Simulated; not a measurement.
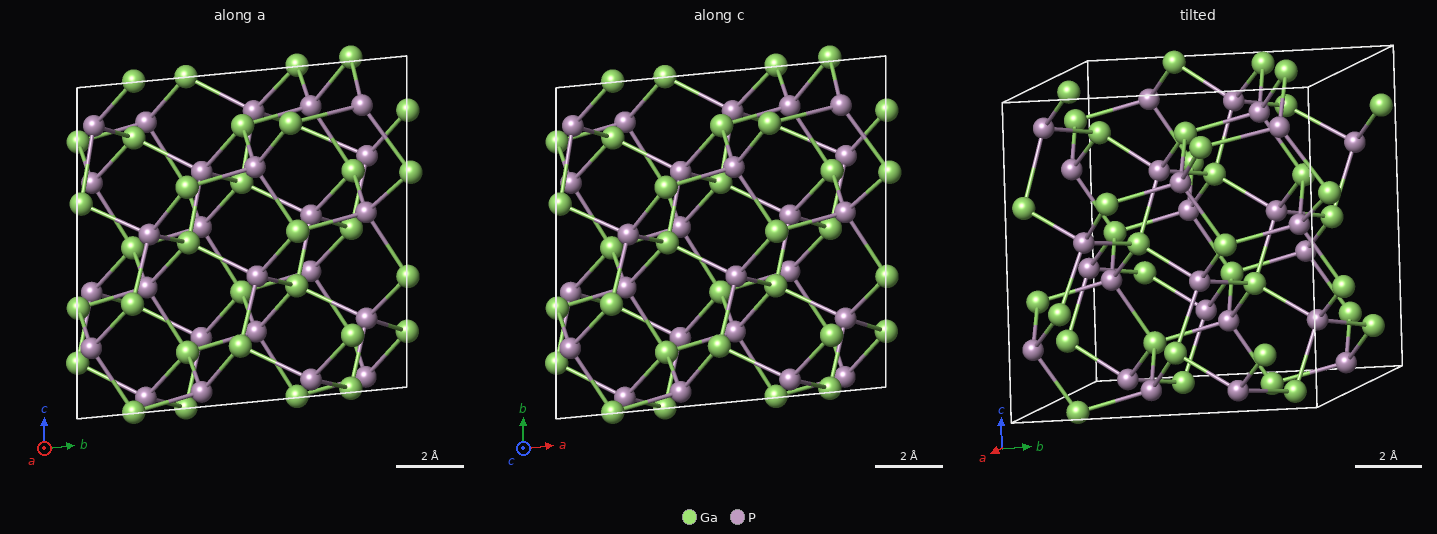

Ball-and-stick drawing of the structure, looking along the a axis, along the c axis and slightly off an axis. Thin lines show the simulation cell, with boundary atoms drawn in all their periodic places. Cell: a = 10.056 Å, b = 10.056 Å, c = 10.056 Å, α = 83.90°, β = 83.90°, γ = 83.90°.

Summary of the structure:

Its composition is Ga24P25. The lattice is rhombohedral (trigonal R) and the space group R3 (No. 146). It has 49 atoms to the cell (24 Ga, 25 P). The numbers of neighbours within bonding distance are Ga 4 to 5 (mean 4.1) and P 4 to 6 (mean 4.2). The bonds build a three-dimensional framework.

Origin of the cell: a structure listed in the Materials Project, repeated into a supercell with a point defect put in. The atoms were relaxed in a fixed cell with DFT PBE, scalar-relativistic, plane waves, PAW.

Cost: the PBE relaxation behind this (49 atoms in its input) took 5.3 min on 4 threads of virtual AMD Turin (Zen 5), with a peak memory of 2.7 GiB. The host was shared, and the program was a development build.
